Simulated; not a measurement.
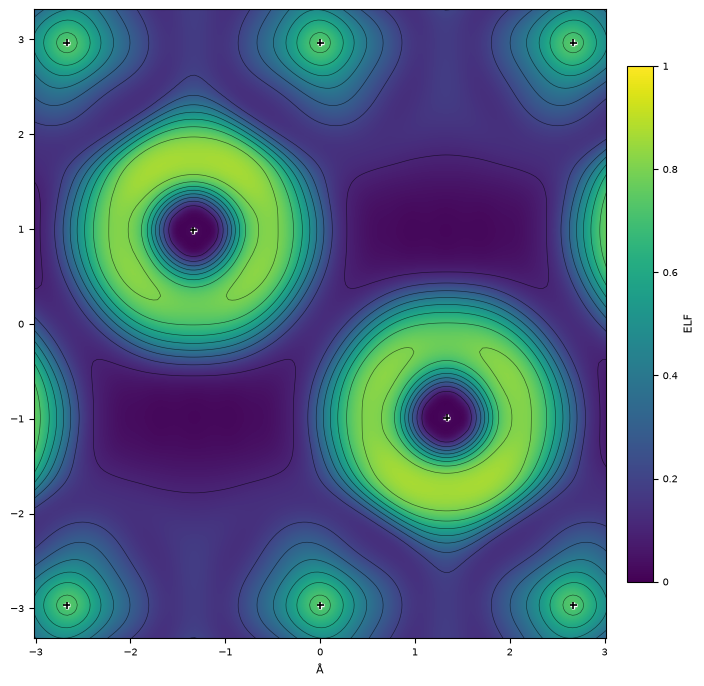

The ELF on a plane through atoms (crosses mark nuclei in the plane).

These are results of Kohn-Sham DFT of a periodic cell, PBE, built-in PAW, not measurements.

Candidates:
A. YbNi$_{2}$, a = 7.10 Å, b = 7.10 Å, c = 7.10 Å, α = 90.00°, β = 90.00°, γ = 90.00°. Space group Fd-3m; computed pressure about 2 GPa in this cell; no Hubbard U on the f states and no spin–orbit coupling; spin-polarised.
B. TiO$_{2}$, a = 4.62 Å, b = 4.62 Å, c = 2.96 Å, α = 90.00°, β = 90.00°, γ = 90.00°. Space group P4₂/mnm; a structure from a database of computed crystals, not necessarily the ambient phase; computed pressure about 2 GPa in this cell.
C. NiS, a = 3.43 Å, b = 3.43 Å, c = 5.34 Å, α = 90.00°, β = 90.00°, γ = 120.00°. Space group P6₃/mmc; spin-polarised.

> Which system is this?

Candidate C: NiS on the (110) plane of the conventional cell, which holds Ni and S. Ni–S (2.39 Å): the ELF peaks at about 0.85 in the valence shell of S, 0.8 Å from its nucleus, and is about 0.45 at the midpoint.

Wall time of the runs: PBE single point (2 runs, 4 to 6 atoms), 7.3 to 23 s each; PBE cell relaxation (6 atoms), 22 s. They ran on 2 threads of various Arm Neoverse and Intel Xeon processors. Each time covers all that its run computed. The hosts were shared with other jobs. The program was a development build.
